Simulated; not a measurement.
System CdTe (space group P6_3mc, No. 186); source of the atomic positions: the end point of a relaxation at fixed volume with DFT PBE, scalar-relativistic, plane waves, PAW.

```cif
data_structure
_symmetry_space_group_name_H-M 'P6_3mc'
_symmetry_Int_Tables_number 186
_cell_length_a 4.4770
_cell_length_b 4.4770
_cell_length_c 7.3596
_cell_angle_alpha 90.000
_cell_angle_beta 90.000
_cell_angle_gamma 120.000
_cell_volume 127.75
loop_
_atom_site_label
_atom_site_type_symbol
_atom_site_symmetry_multiplicity
_atom_site_Wyckoff_symbol
_atom_site_fract_x
_atom_site_fract_y
_atom_site_fract_z
_atom_site_occupancy
Cd1 Cd 2 b 0.33333 0.66667 0.00078 1
Te1 Te 2 b 0.33333 0.66667 0.37422 1
```

Bonds are taken as Cd–Te below 3.1 Å; no other contact counts. Simplification: prune 0- and 1-connected atoms, fold 2-connected ones into links.

Derive the underlying net.

The result is a uninodal 4-connected, three-periodic net: Cd and Te are 4-connected nodes. It is the lon net, known from lonsdaleite, wurtzite and tridymite. It is a single net, without interpenetration.

```json
{"node": "Cd and Te", "links": "4", "point symbol": "6⁶", "coordination sequence": "4 12 25 44 67 96 130 170"}
```

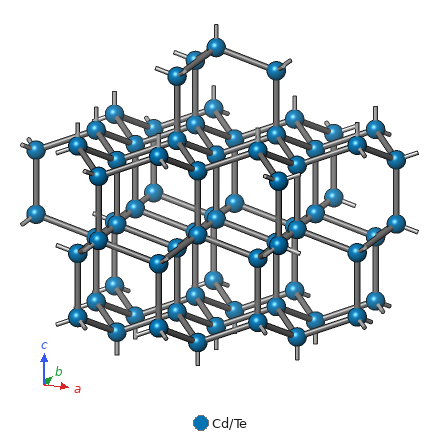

Nodes are coloured by topological kind. Short stubs are edges that leave the cut-out.

The PBE fixed-volume relaxation behind this (4 atoms in its input) took 31 s of wall time on one thread of AMD EPYC 7R32 (Zen 2). The command was `dft run input.yaml --threads 1 --pin off --max-ram 2560MiB --backend cpu --events-out ev --progress --plain --runs-dir out`. The host was shared, so the time is rough. The program was a development build.
